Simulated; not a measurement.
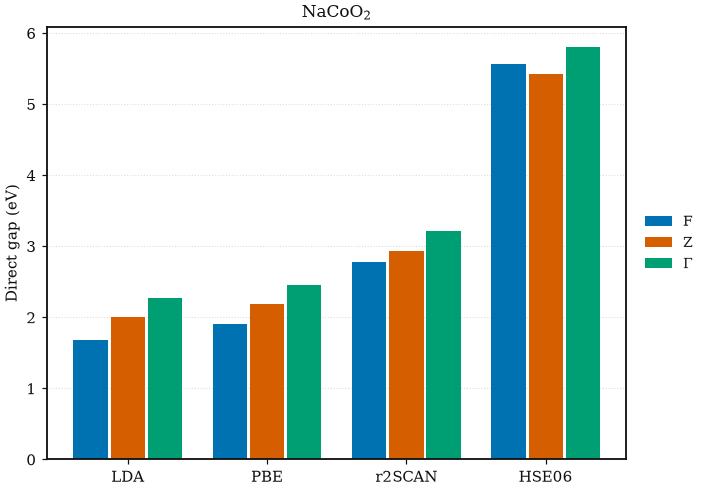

Direct gap at each named k point, by several methods on one cell of NaCoO₂, space group R3m (No. 160), 4 atoms in the primitive cell, relaxed with r2SCAN; a = 2.865 Å, c = 15.867 Å (hexagonal axes). All runs are without spin-orbit coupling and carry no moments. The names follow the standardised cell of this lattice; in reduced coordinates of the cell that was run, F is (−0.5, 0, −0.5) and Z is (−0.5, −0.5, −0.5). The cell is at 6 GPa in PBE. The smallest gap is indirect or lies off these points.

```
method  program  F (eV)  Z (eV)  Γ (eV)
   LDA  unnamed    1.68    2.00    2.27
   PBE  unnamed    1.90    2.19    2.45
r2SCAN  unnamed    2.78    2.94    3.22
 HSE06  unnamed    5.56    5.42    5.80
```

Q: What does PBE0 give? It was run as: PBE0, built-in PAW set, 8×8×8 k mesh, 420 eV cutoff, fixed occupations.

A: PBE0 keeps the long-range exact exchange that HSE06 screens off, so it lies above HSE06, here by 0.82 eV at F. PBE0 gives 6.38 eV at F, 6.23 eV at Z and 6.61 eV at Γ, which is +4.48 eV from PBE at F.

Q: Does PBE0 open these direct gaps by one amount over PBE?

A: The shifts are +4.48 eV at F, +4.04 eV at Z and +4.16 eV at Γ, and at points that aren't plotted +4.42 eV (L): over the named points that both runs hold, a spread of 0.44 eV on a mean of 4.28 eV, so one shift describes them only roughly.

Q: How do the methods rank at F?

A: From low to high: LDA 1.68, PBE 1.90, r2SCAN 2.78, HSE06 5.56, PBE0 6.38 eV.

Settings. LDA: built-in PAW set, 10×10×10 k mesh, 420 eV cutoff, fixed occupations. PBE: built-in PAW set, 10×10×10 k mesh, 420 eV cutoff, Fermi-Dirac smearing of 0.02 eV. r2SCAN: built-in PAW set, 10×10×10 k mesh, 500 eV cutoff, fixed occupations. HSE06: built-in PAW set, 8×8×8 k mesh, 420 eV cutoff, fixed occupations.

These are five of the 6 methods that were run on this cell. The usual form of NaCoO2 is layered (α-NaFeO2-type). LDA, r2SCAN, HSE06 and PBE0: the PAW data sets were made with another functional. LDA, GGA and most meta-GGA functionals understate gaps. HSE06 and PBE0: the k mesh is thin for exact exchange. Over all k points computed the smallest gap is 0.73 eV in LDA, 0.97 eV in PBE, 1.77 eV in r2SCAN, 4.08 eV in HSE06 and 4.86 eV in PBE0. The names follow the standardised cell of this lattice; in reduced coordinates of the cell that was run, L is (0, 0, −0.5).

Wall times with 4 atoms in the input: LDA single point, 1.8 s on 2 threads; PBE single point, 4.5 s on 4 threads; r2SCAN single point, 8.7 s on 4 threads; PBE0 single point, 2 min on 2 threads; HSE06 single point, 2.8 min on 4 threads. They ran on AMD EPYC 9R45 (Zen 5) or Arm Neoverse V1. Launch command of the longest: `dft run input.yaml --threads 4 --pin off --max-ram 4608MiB --backend cpu --events-out ev --progress --plain --runs-dir out`. This isn't a like-for-like benchmark. The hosts were shared, and the program was a development build.
